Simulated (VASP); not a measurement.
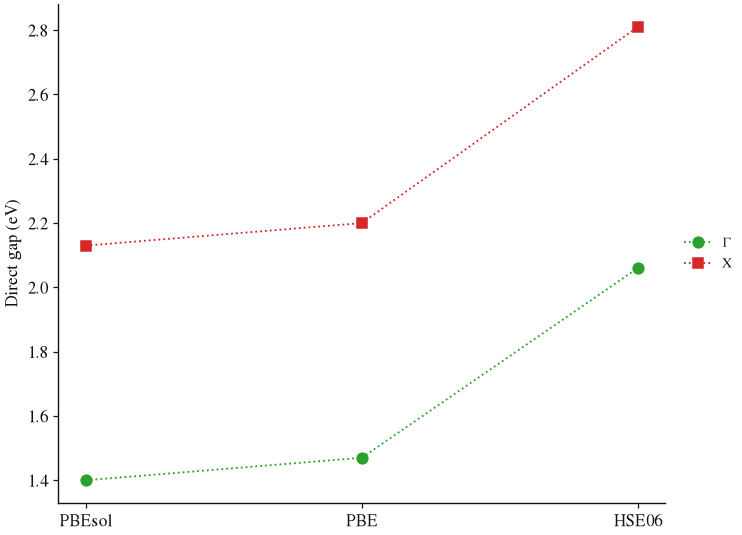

Direct gap at each named k point, by several methods on one cell of SnS, space group Pnma, 8 atoms in the cell; a = 11.20 Å, b = 3.99 Å, c = 4.33 Å, α = 90.00°, β = 90.00°, γ = 90.00°. All runs are without spin-orbit coupling and carry no moments. In reduced coordinates of the cell that was run, X is (0, 0.5, 0). The smallest gap is indirect or lies off these points.

**Does HSE06 open these direct gaps by one amount over PBE?**

The shifts are +0.59 eV at Γ and +0.61 eV at X: a spread of 0.02 eV on a mean of 0.60 eV, so one shift describes them well.

**How do the methods rank at Γ?**

From low to high: PBEsol 1.40, PBE 1.47, HSE06 2.06 eV.

| method | program | Γ (eV) | X (eV) |
| --- | --- | --- | --- |
| PBEsol | VASP | 1.40 | 2.13 |
| PBE | VASP | 1.47 | 2.20 |
| HSE06 | VASP | 2.06 | 2.81 |

Settings. PBEsol: VASP PAW PBE potentials, release 64 (Sn_d, S), 3×8×7 k mesh, 420 eV cutoff, Gaussian smearing of 0.02 eV (VASP 6.6.1). PBE: VASP PAW PBE potentials, release 64 (Sn_d, S), 3×8×7 k mesh, 420 eV cutoff, Gaussian smearing of 0.02 eV (VASP 6.6.1). HSE06: VASP PAW PBE potentials, release 64 (Sn_d, S), 2×4×4 k mesh, 420 eV cutoff, Gaussian smearing of 0.02 eV (VASP 6.6.1).

These are three of the 4 methods that were run on this cell. Spin-orbit coupling is left out, which matters for Sn. PBEsol and HSE06: the PAW data sets were made with another functional. LDA, GGA and most meta-GGA functionals understate gaps. HSE06: the k mesh is thin for exact exchange. Over all k points computed the smallest gap is 0.86 eV in PBEsol, 0.92 eV in PBE and 1.38 eV in HSE06, and such a mesh can miss a smaller one.

Wall time of the runs with 8 atoms in the input: PBE single point, 3 min on one MPI rank of Intel Xeon Platinum 8559C (Emerald Rapids); PBEsol single point, 6 min on one MPI rank of Intel Xeon Platinum 8488C (Sapphire Rapids); HSE06 single point, 1.7 h on one MPI rank of Intel Xeon 6975P-C (Granite Rapids). Launch command: `mpirun -np 1 vasp_std > vasp.out`. The times give a sense of scale, and aren't a controlled comparison. The hosts were shared with other jobs, which can slow a run.
